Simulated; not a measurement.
# CaO: what the fields show

Input

```
crystal:
  lattice:
    - [3.9852425202, 0.0, 0.0]
    - [-1.9926212601, 3.4513212628, 0.0]
    - [0.0, 0.0, 4.5957816743]
  atoms:
    - { symbol: Ca, position: [0.3333333333, 0.6666666667, 0.75] }
    - { symbol: Ca, position: [0.6666666667, 0.3333333333, 0.25] }
    - { symbol: O, position: [0.3333333333, 0.6666666667, 0.25] }
    - { symbol: O, position: [0.6666666667, 0.3333333333, 0.75] }
basis:
  ecutwfc: 520.0
kpoints:
  mp_grid: { grid: [9, 9, 6] }
hamiltonian:
  xc: pbe
scf:
  occupations: { method: gaussian, width: 0.05 }
output:
  forces: true
  stress: true
  eigenvalues: true
  write_density: true
  write_potential: true
  elf: true
  volumetric_format: npy
```

Run with:

```sh
dft run input.yaml --threads 1 --pin off --max-ram 2048MiB --backend cpu --events-out ev --progress --plain --runs-dir out
```

Below, planes, directions and counts refer to the conventional cell (a = 3.99 Å, b = 3.99 Å, c = 4.60 Å, α = 90.00°, β = 90.00°, γ = 120.00°).

Space group P6₃/mmc; a cell that goes back to a database of computed crystals (as listed there, or changed since), not necessarily the ambient phase; computed pressure about 6 GPa in this cell.

Theory: DFT PBE, scalar-relativistic, plane waves, PAW.

The density is the valence pseudo-density of a PAW calculation; it isn't the true density close to the nuclei.

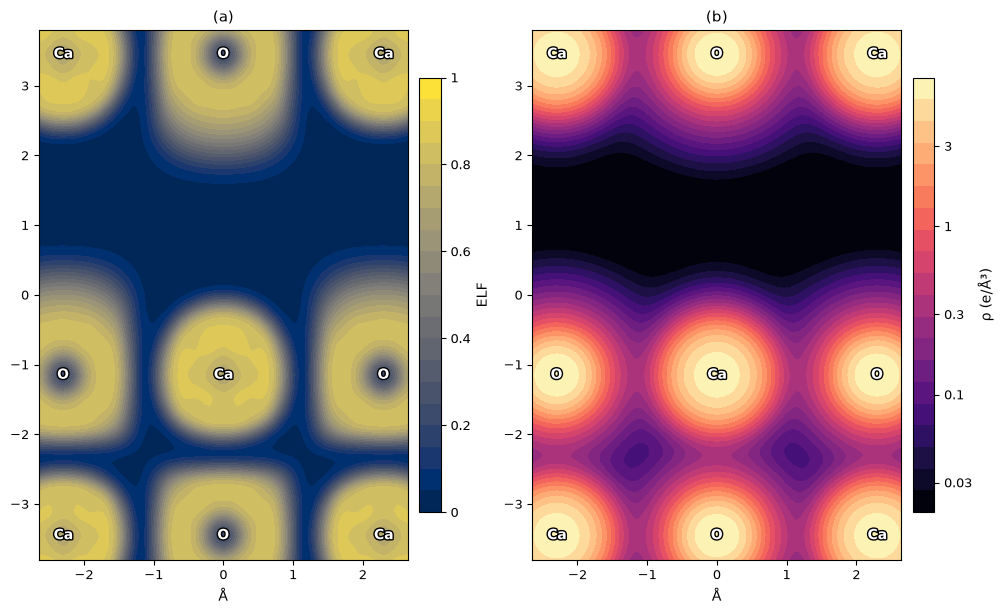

Figure 1. (a) ELF; (b) valence pseudo-density on the (110) plane of the conventional cell.

Question: What does the map show?

Answer:
- The plane passes through Ca and O nuclei.
- Ca–O (2.30 Å): ρ at the midpoint is about 0.32 e/Å³; the ELF peaks at about 0.85 in the valence shell of O, 0.6 Å from its nucleus, and drops to about 0.10 between the two atoms (a closed-shell, largely ionic contact).
- Between the atoms the lowest density in this plane is 0.01 e/Å³.
- The features right at Ca lie inside the PAW spheres, where the map follows smoothed inner orbitals and isn't to be read closely.

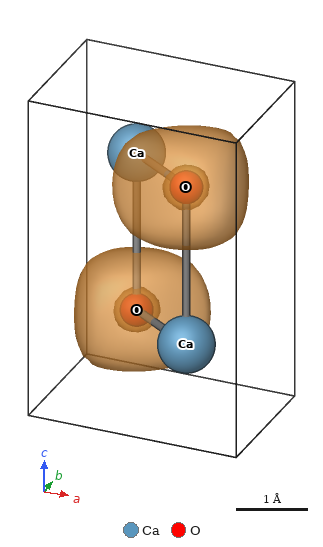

Figure 2. Isosurface of the electron localisation function at 0.65 (orange), seen slightly off an axis. Core shells and regions of very low density are left out. Sticks mark near contacts.

Question: Describe the localisation domains.

Answer: At this value the surface marks out two regions wrapped around O (the valence shell of each), counted in one cell of 4 atoms. Regions shared between cells count once.

Question: Does the calculation make it a metal, or give it a gap?

Answer: It is gapped, with a Kohn–Sham gap of 3.2 eV on the k-point mesh, an upper bound to the gap of this method.

Run time: the PBE single point behind this (4 atoms in its input) took 9.6 s of wall time on one thread of Arm Neoverse N1, with a peak memory of 0.35 GiB. The host was shared, and the program was a development build.
